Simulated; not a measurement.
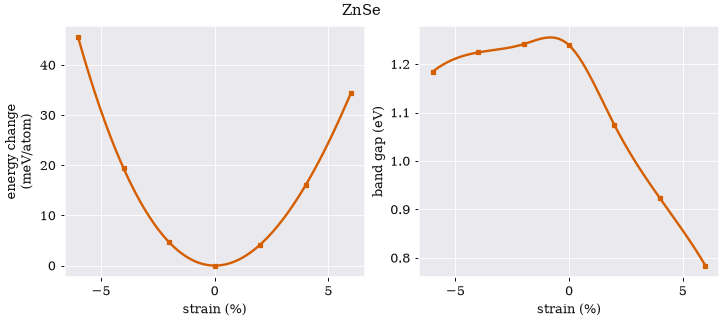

Figure. Energy change and band gap against strain for ZnSe, space group F-43m (No. 216).

The energy rises on both sides of the starting structure, which is therefore the lowest of these points. The energy change is 45.49 meV/atom at strain −6 % and 34.46 meV/atom at 6 %; the lowest computed point is at strain 0 % (0.00 meV/atom). The band gap stays open and runs from 1.184 eV at strain −6 % to 0.784 eV at 6 %, with its largest value, 1.241 eV, at −2 %.

Computed with an electronic-structure code: energy, stress and cell of a relaxed crystal along a series of strains, atoms and what the cell freedom names relaxed within the symmetry; plane waves with PAW datasets, Γ-centred k mesh; energies extrapolated to zero smearing. Level: PBEsol, no spin polarisation.

| setting | value |
| --- | --- |
| wave cutoff | 420 eV |
| k mesh | 8×8×6 |
| occupations | Gaussian |
| smearing width | 0.02 eV |
| strain kind | biaxial in the ab plane |
| cell freedom | length and tilt of c free |

Starting cell:
```
CELL_PARAMETERS angstrom
2.81662 2.81662 0.00000
-2.81662 2.81662 0.00000
0.00000 0.00000 5.63325
ATOMIC_POSITIONS crystal
Zn 0.00000 0.00000 0.00000
Zn 0.50000 0.50000 0.50000
Se 0.50000 0.00000 0.25000
Se 0.00000 0.50000 0.75000
```

Wall time of the runs with 4 atoms in the input: PBEsol single point, 9 s; PBEsol cell relaxation (6 runs), 39 to 54 s each. They ran on one thread of Intel Xeon 6975P-C (Granite Rapids). Each time covers all that its run computed. The hosts were shared, so the times are rough. The program was a development build.
